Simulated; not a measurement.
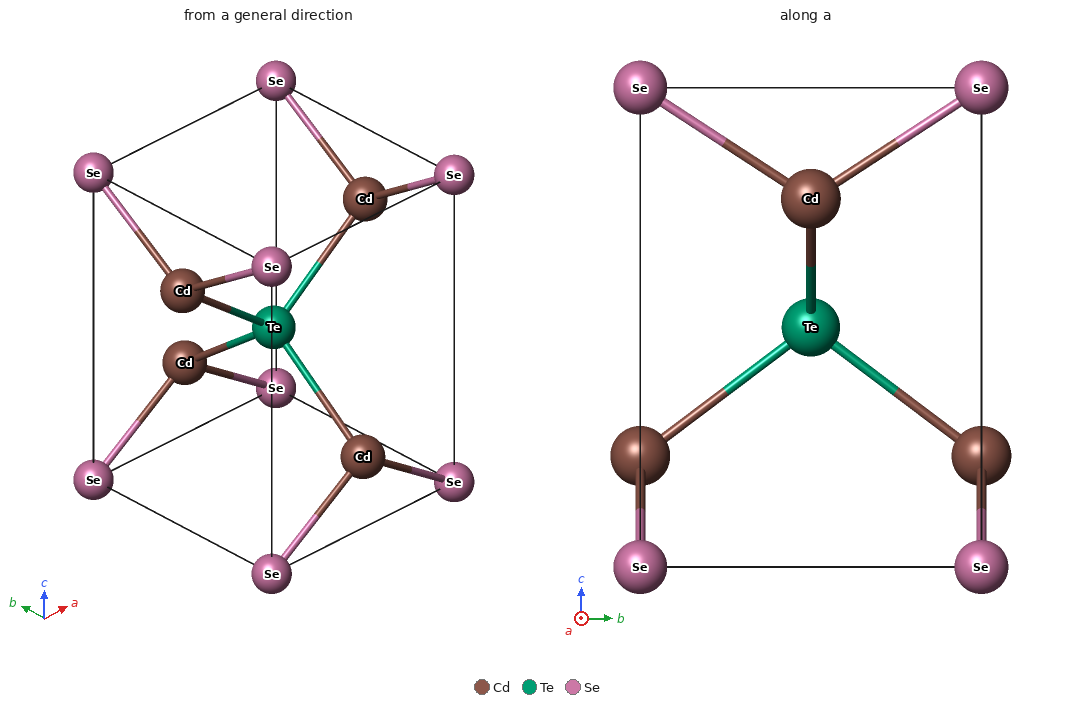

The figure gives a ball-and-stick picture of the atoms, viewed from a general direction and along the a axis. The lines enclose the conventional unit cell; boundary atoms appear with their images.

What ratio of elements does the structure have?

Cd₂TeSe. The cell holds 2 Cd, 1 Te, 1 Se, counting shared atoms by their share.

Identify the Bravais lattice.

Primitive tetragonal.

What is the Hermann-Mauguin symbol of the space group?

P-4m2 (No. 115), with Cd on 2g, Te on 1c and Se on 1a.

What is the coordination of Te?

Each Te has four Cd in a tetrahedral arrangement.

Does the bonding give isolated units, chains, sheets or a framework?

The bonds build a three-dimensional framework.

The structure was taken from a structure listed in the Materials Project. It was relaxed at fixed volume with DFT r2SCAN, scalar-relativistic, plane waves, PAW.

Run time: the r2SCAN fixed-volume relaxation behind this (4 atoms in its input) took 5.4 min of wall time on one thread of Arm Neoverse N1, with a peak memory of 0.75 GiB. The host was shared, and the program was a development build.
